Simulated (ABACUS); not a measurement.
**Geometry relaxation, with input and output: Fe (part 3 of 3)**

Continued. System: Fe (Im-3m, 1 atom in the cell). Method: Kohn-Sham DFT of a periodic cell, RPBE, GBRV ultrasoft 1.5 PBE, spin-polarised (ABACUS 3.10.1); cutoff 544.23 eV, 10×10×10 k-mesh, fermi-dirac of 0.05 eV, collinear spins. The structure derives from an entry of the Crystallography Open Database.

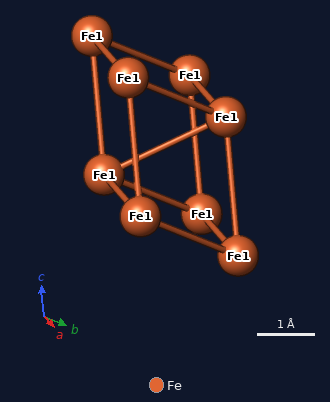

*The geometry at step 1 of the log (ball-and-stick view of the cell of the calculation, seen slightly off an axis; atoms are numbered from 1 in the order of the input).*

## The program's output, continued
```
 Relaxation is not converged yet!
DIRECT COORDINATES
    atom                   x                   y                   z     mag                  vx                  vy                  vz
taud_Fe1            0.0000000000        0.0000000000        0.0000000000  3.0000        0.0000000000        0.0000000000        0.0000000000

                          Volume (Bohr^3) = 78.317130
                             Volume (A^3) = 11.605387

 Lattice vectors: (Cartesian coordinate: in unit of a_0)
            -1.426264           +1.426264           +1.426264
            +1.426264           -1.426264           +1.426264
            +1.426264           +1.426264           -1.426264
 Reciprocal vectors: (Cartesian coordinate: in unit of 2 pi/a_0)
            +0.000000           +0.350566           +0.350566
            +0.350566           +0.000000           +0.350566
            +0.350566           +0.350566           +0.000000

 -------------------------------------------
 STEP OF RELAXATION : 3
 -------------------------------------------

[... set-up of the moved cell ...]

 PW ALGORITHM --------------- ION=   3  ELEC=   1--------------------------------
 Notice: Threshold on eigenvalues was too large.
 hsover_error=0.160000 > DRHO=0.000585
 Origin diag ethr = 0.010000
 New diag ethr = 0.000004
          total magnetism (Bohr mag/cell) = 2.137850
       absolute magnetism (Bohr mag/cell) = 2.279316
                        nelec for spin up = 9.068925
                      nelec for spin down = 6.931075

 Density error is 0.000562060653
                          Error Threshold = 0.000003653582
----------------------------------------------------------
     Energy           Rydberg                 eV
----------------------------------------------------------
 E_KohnSham     -250.4046767039      -3406.9304090214
 E_Harris       -250.4302582577      -3407.2784639169
 E_Fermi        1.3116759393         17.8462667037
----------------------------------------------------------

[... 5 further cycles ...]
 PW ALGORITHM --------------- ION=   3  ELEC=   7--------------------------------
          total magnetism (Bohr mag/cell) = 2.177112998355
       absolute magnetism (Bohr mag/cell) = 2.338843187018
                        nelec for spin up = 9.088556499178
                      nelec for spin down = 6.911443500822

 Density error is 0.000000004164
                          Error Threshold = 0.000000000327
----------------------------------------------------------
     Energy           Rydberg                 eV
----------------------------------------------------------
 E_KohnSham     -250.4049215470      -3406.9337402817
 E_KS(sigma->0) -250.4046136120      -3406.9295506112
 E_Harris       -250.4049682926      -3406.9343762886
 E_band         -16.3459498622       -222.3980573488
 E_one_elec     -115.4174537557      -1570.3350197289
 E_Hartree      67.1282939993        913.3272954103
 E_xc           -29.2844168796       -398.4349321693
 E_Ewald        -172.8307290411      -2351.4827044528
 E_entropy(-TS) -0.0006158700        -0.0083793410
 E_descf        0.0000000000         0.0000000000
 E_exx          0.0000000000         0.0000000000
 E_Fermi        1.3081724019         17.7985986322
----------------------------------------------------------

 charge density convergence is achieved
 final etot is -3406.93374028168 eV
 EFERMI = 17.79859863223 eV

 STATE ENERGY(eV) AND OCCUPATIONS    NSPIN == 2
SPIN UP :
 1/12 kpoint (Cartesian) = 0.00000 0.00000 0.00000 (369 pws)
       1     -70.338104       0.001000
       2     -36.138317       0.001000
       3     -36.138317       0.001000
       4     -36.138317       0.001000
       5       9.500446       0.001000
       6      15.541060       0.001000
       7      15.541060       0.001000
       8      15.541060       0.001000
       9      16.765724       0.001000
      10      16.765724       0.001000
      11      42.054750       0.000000
      12      42.054750       0.000000
      13      42.054750       0.000000
      14      47.437773       0.000000

 2/12 kpoint (Cartesian) = 0.03506 -0.03506 0.00000 (345 pws)
       1     -70.331310       0.012000
       2     -36.175149       0.012000
       3     -36.150596       0.012000
       4     -36.138205       0.012000
       5       9.904663       0.012000
       6      15.434251       0.012000
       7      15.527548       0.012000
       8      15.753585       0.012000
       9      16.668253       0.012000
      10      16.774999       0.012000
      11      39.873110       0.000000
      12      41.477573       0.000000
      13      41.849922       0.000000
      14      46.243198       0.000000

 3/12 kpoint (Cartesian) = 0.07011 -0.07011 0.00000 (346 pws)
       1     -70.313498       0.012000
       2     -36.271104       0.012000
       3     -36.182784       0.012000
       4     -36.138064       0.012000
       5      11.022658       0.012000
       6      15.161905       0.012000
       7      15.433343       0.012000
       8      16.338840       0.012000
       9      16.569277       0.012000
      10      16.806755       0.012000
      11      35.612247       0.000000
      12      39.607787       0.000000
      13      41.457121       0.000000
      14      42.969286       0.000000

 4/12 kpoint (Cartesian) = 0.10517 -0.10517 0.00000 (352 pws)
       1     -70.291433       0.012000
       2     -36.388473       0.012000
       3     -36.222426       0.012000
       4     -36.137925       0.012000
       5      12.381289       0.012000
       6      14.838991       0.012000
       7      15.588030       0.012000
       8      16.667866       0.012000
       9      16.862854       0.012000
      10      17.132291       0.012000
      11      31.058596       0.000000
      12      37.599411       0.000000
      13      40.206268       0.000000
      14      41.128604       0.000000

 5/12 kpoint (Cartesian) = 0.14023 -0.14023 0.00000 (346 pws)
       1     -70.273535       0.012000
       2     -36.482410       0.012000
       3     -36.254352       0.012000
       4     -36.137802       0.012000
       5      12.965607       0.012000
       6      14.587923       0.012000
       7      16.660766       0.012000
       8      16.922905       0.012000
       9      17.136919       0.012000
      10      17.848034       0.003254
      11      27.024856       0.000000
      12      36.218453       0.000000
      13      38.290068       0.000000
      14      40.932886       0.000000

 6/12 kpoint (Cartesian) = 0.17528 0.17528 0.35057 (340 pws)
       1     -70.266687       0.006000
       2     -36.518053       0.006000
       3     -36.266502       0.006000
       4     -36.137761       0.006000
       5      13.005307       0.006000
       6      14.494244       0.006000
       7      16.813535       0.006000
       8      16.949490       0.006000
       9      18.143634       0.000006
      10      18.331240       0.000000
      11      24.984861       0.000000
      12      35.732353       0.000000
      13      37.591406       0.000000
      14      40.869254       0.000000

[... levels at 18 further k points ...]

------------------------------------------------------------------------------------------
 TOTAL-FORCE (eV/Angstrom)
------------------------------------------------------------------------------------------
                       Fe1         0.0000000000         0.0000000000         0.0000000000
------------------------------------------------------------------------------------------

----------------------------------------------------------------
 TOTAL-STRESS (KBAR)
----------------------------------------------------------------
        -0.2710482871        -0.0000000000        -0.0000000000
         0.0000000000        -0.2710482871         0.0000000000
         0.0000000000         0.0000000000        -0.2710482871
----------------------------------------------------------------
 TOTAL-PRESSURE: -0.271048 KBAR

 Largest gradient in force is 0.000000 eV/A.
 Threshold is 0.020000 eV/A.

 Largest gradient in stress is 0.271048 kbar.
 Threshold is 1.000000 kbar.

 Relaxation is converged!

 --------------------------------------------
 !FINAL_ETOT_IS -3406.9337402816763642 eV
 --------------------------------------------
```

## Trajectory as extended XYZ (Å, eV, eV/Å), 3 frames, from step=0 to step=2
```
1
Lattice="-1.4430 1.4430 1.4430 1.4430 -1.4430 1.4430 1.4430 1.4430 -1.4430" Properties=species:S:1:pos:R:3:forces:R:3 step=0 energy=-3406.92737 pressure_GPa=-4.57
Fe    0.0000    0.0000    0.0000    0.0000   0.0000   0.0000
1
Lattice="-1.4183 1.4183 1.4183 1.4183 -1.4183 1.4183 1.4183 1.4183 -1.4183" Properties=species:S:1:pos:R:3:forces:R:3 step=1 energy=-3406.93201 pressure_GPa=2.94
Fe    0.0000    0.0000    0.0000    0.0000   0.0000   0.0000
1
Lattice="-1.4263 1.4263 1.4263 1.4263 -1.4263 1.4263 1.4263 1.4263 -1.4263" Properties=species:S:1:pos:R:3:forces:R:3 step=2 energy=-3406.93374 pressure_GPa=-0.03
Fe    0.0000    0.0000    0.0000    0.0000   0.0000   0.0000
```

The run was set up as follows.

## Input file
```python
"""ABACUS run from a structure file: ASE reads it, the script writes STRU, KPT and INPUT."""
import re
import subprocess
import spglib
from ase import Atoms
from ase.io import read
from ase.units import Bohr

atoms = read("Fe.cif")
cell, frac, numbers = spglib.standardize_cell((atoms.cell[:], atoms.get_scaled_positions(), atoms.numbers), to_primitive=True, symprec=1e-4)
atoms = Atoms(numbers=numbers, cell=cell, scaled_positions=frac, pbc=True)  # the primitive cell
atoms = atoms[(-atoms.numbers).argsort(kind="stable")]  # ABACUS lists atoms element by element
pseudo = {'Fe': 'fe_pbe_v1.5.uspp.F.UPF'}
orbital = {}
magmoms = [3.0]
kmesh = [10, 10, 10]
params = {
    'suffix': 'Fe',
    'calculation': 'cell-relax',
    'basis_type': 'pw',
    'pseudo_dir': './',
    'symmetry': 1,
    'dft_functional': 'GGA_X_RPBE+GGA_C_PBE',
    'ecutwfc': 40,
    'pseudo_rcut': 10,
    'nspin': 2,
    'nbands': 14,
    'ks_solver': 'dav',
    'smearing_method': 'fd',
    'smearing_sigma': 0.00367493,
    'scf_thr': 1e-08,
    'scf_nmax': 100,
    'mixing_type': 'broyden',
    'mixing_beta': 0.4,
    'cal_force': 1,
    'cal_stress': 1,
    'ecutrho': 320,
    'relax_nmax': 60,
    'force_thr_ev': 0.02,
    'relax_method': 'cg',
    'out_stru': 1,
    'stress_thr': 1,
    'kpar': 4,
}

symbols = atoms.get_chemical_symbols()
elements = list(dict.fromkeys(symbols))
lines = ["ATOMIC_SPECIES"] + [f"{e} {atoms.get_masses()[symbols.index(e)]:.4f} {pseudo[e]}" for e in elements]
if orbital:
    lines += ["", "NUMERICAL_ORBITAL"] + [orbital[e] for e in elements]
lines += ["", "LATTICE_CONSTANT", f"{1 / Bohr:.10f}", "", "LATTICE_VECTORS"]
lines += [" ".join(f"{x:.10f}" for x in v) for v in atoms.cell]
lines += ["", "ATOMIC_POSITIONS", "Direct"]
for e in elements:
    lines += ["", e, "0.0", str(symbols.count(e))]
    for i, p in enumerate(atoms.get_scaled_positions(wrap=False)):
        if symbols[i] == e:
            mag = "" if magmoms is None else " mag " + " ".join(str(x) for x in (magmoms[i] if isinstance(magmoms[i], list) else [magmoms[i]]))
            lines.append(" ".join(f"{x:.10f}" for x in p) + " 1 1 1" + mag)
open("STRU", "w").write("\n".join(lines) + "\n")
open("KPT", "w").write("K_POINTS\n0\nGamma\n%d %d %d 0 0 0\n" % tuple(kmesh))
open("INPUT", "w").write("INPUT_PARAMETERS\n" + "".join(f"{k:<20s}{v}\n" for k, v in params.items()))

done = subprocess.run(['mpirun', '-np', '4', 'abacus'])
if done.returncode:
    raise SystemExit(done.returncode)
log = open("OUT.Fe/running_cell-relax.log").read()
print("final energy (eV):", re.findall(r"FINAL_ETOT_IS (\S+)", log))
```

## File Fe.cif
```
data_Fe
_cell_length_a 2.88600000
_cell_length_b 2.88600000
_cell_length_c 2.88600000
_cell_angle_alpha 90.00000000
_cell_angle_beta 90.00000000
_cell_angle_gamma 90.00000000
_space_group_name_H-M_alt 'Im-3m'
_space_group_name_Hall '-I 4 2 3'
_space_group_IT_number 229
loop_
_space_group_symop_operation_xyz
'x,y,z'
'-x,-y,-z'
'-y,x,z'
'y,-x,-z'
'-x,-y,z'
'x,y,-z'
'y,-x,z'
'-y,x,-z'
'x,-y,-z'
'-x,y,z'
'-y,-x,-z'
'y,x,z'
'-x,y,-z'
'x,-y,z'
'y,x,-z'
'-y,-x,z'
'z,x,y'
'-z,-x,-y'
'z,-y,x'
'-z,y,-x'
'z,-x,-y'
'-z,x,y'
'z,y,-x'
'-z,-y,x'
'-z,x,-y'
'z,-x,y'
'-z,-y,-x'
'z,y,x'
'-z,-x,y'
'z,x,-y'
'-z,y,x'
'z,-y,-x'
'y,z,x'
'-y,-z,-x'
'x,z,-y'
'-x,-z,y'
'-y,z,-x'
'y,-z,x'
'-x,z,y'
'x,-z,-y'
'-y,-z,x'
'y,z,-x'
'-x,-z,-y'
'x,z,y'
'y,-z,-x'
'-y,z,x'
'x,-z,y'
'-x,z,-y'
'x+1/2,y+1/2,z+1/2'
'-x+1/2,-y+1/2,-z+1/2'
'-y+1/2,x+1/2,z+1/2'
'y+1/2,-x+1/2,-z+1/2'
'-x+1/2,-y+1/2,z+1/2'
'x+1/2,y+1/2,-z+1/2'
'y+1/2,-x+1/2,z+1/2'
'-y+1/2,x+1/2,-z+1/2'
'x+1/2,-y+1/2,-z+1/2'
'-x+1/2,y+1/2,z+1/2'
'-y+1/2,-x+1/2,-z+1/2'
'y+1/2,x+1/2,z+1/2'
'-x+1/2,y+1/2,-z+1/2'
'x+1/2,-y+1/2,z+1/2'
'y+1/2,x+1/2,-z+1/2'
'-y+1/2,-x+1/2,z+1/2'
'z+1/2,x+1/2,y+1/2'
'-z+1/2,-x+1/2,-y+1/2'
'z+1/2,-y+1/2,x+1/2'
'-z+1/2,y+1/2,-x+1/2'
'z+1/2,-x+1/2,-y+1/2'
'-z+1/2,x+1/2,y+1/2'
'z+1/2,y+1/2,-x+1/2'
'-z+1/2,-y+1/2,x+1/2'
'-z+1/2,x+1/2,-y+1/2'
'z+1/2,-x+1/2,y+1/2'
'-z+1/2,-y+1/2,-x+1/2'
'z+1/2,y+1/2,x+1/2'
'-z+1/2,-x+1/2,y+1/2'
'z+1/2,x+1/2,-y+1/2'
'-z+1/2,y+1/2,x+1/2'
'z+1/2,-y+1/2,-x+1/2'
'y+1/2,z+1/2,x+1/2'
'-y+1/2,-z+1/2,-x+1/2'
'x+1/2,z+1/2,-y+1/2'
'-x+1/2,-z+1/2,y+1/2'
'-y+1/2,z+1/2,-x+1/2'
'y+1/2,-z+1/2,x+1/2'
'-x+1/2,z+1/2,y+1/2'
'x+1/2,-z+1/2,-y+1/2'
'-y+1/2,-z+1/2,x+1/2'
'y+1/2,z+1/2,-x+1/2'
'-x+1/2,-z+1/2,-y+1/2'
'x+1/2,z+1/2,y+1/2'
'y+1/2,-z+1/2,-x+1/2'
'-y+1/2,z+1/2,x+1/2'
'x+1/2,-z+1/2,y+1/2'
'-x+1/2,z+1/2,-y+1/2'
loop_
_atom_site_label
_atom_site_type_symbol
_atom_site_symmetry_multiplicity
_atom_site_Wyckoff_symbol
_atom_site_fract_x
_atom_site_fract_y
_atom_site_fract_z
_atom_site_occupancy
Fe1 Fe 2 a 0.0000000000 0.0000000000 0.0000000000 1
```

## File INPUT
```
INPUT_PARAMETERS
suffix              Fe
calculation         cell-relax
basis_type          pw
pseudo_dir          ./
symmetry            1
dft_functional      GGA_X_RPBE+GGA_C_PBE
ecutwfc             40
pseudo_rcut         10
nspin               2
nbands              14
ks_solver           dav
smearing_method     fd
smearing_sigma      0.00367493
scf_thr             1e-08
scf_nmax            100
mixing_type         broyden
mixing_beta         0.4
cal_force           1
cal_stress          1
ecutrho             320
relax_nmax          60
force_thr_ev        0.02
relax_method        cg
out_stru            1
stress_thr          1
kpar                4
```

## File STRU
```
ATOMIC_SPECIES
Fe 55.8450 fe_pbe_v1.5.uspp.F.UPF

LATTICE_CONSTANT
1.8897261258

LATTICE_VECTORS
-1.4430000000 1.4430000000 1.4430000000
1.4430000000 -1.4430000000 1.4430000000
1.4430000000 1.4430000000 -1.4430000000

ATOMIC_POSITIONS
Direct

Fe
0.0
1
-0.0000000000 0.0000000000 0.0000000000 1 1 1 mag 3.0
```

## File KPT
```
K_POINTS
0
Gamma
10 10 10 0 0 0
```

Run as:
```bash
OMP_NUM_THREADS=1 python run_abacus.py > log
```

## Key numbers

| quantity | value |
| --- | --- |
| outcome | converged |
| space group (tolerance 0.01 Å) | Im-3m (229) |
| electrons treated | 16 |
| free energy | −3406.9337 eV |
| Fermi energy | 17.799 eV |
| gap on the k-point mesh | none (metallic) |
| net moment of the cell | 2.18 μB |
| integrated absolute moment | 2.34 μB |
| pressure | −0.03 GPa |
| final volume | 11.61 Å³ |
| largest force (length of the vector) at the end | under 0.001 eV/Å |
| final cell | a = 2.470 Å, b = 2.470 Å, c = 2.470 Å, α = 109.47°, β = 109.47°, γ = 109.47° |
| hardware | 4 threads of AMD EPYC (Zen 3), 16 GiB of memory available, shared host |
| wall time | 18 s (CPU time 69 s) |
| peak memory | 0.36 GiB |
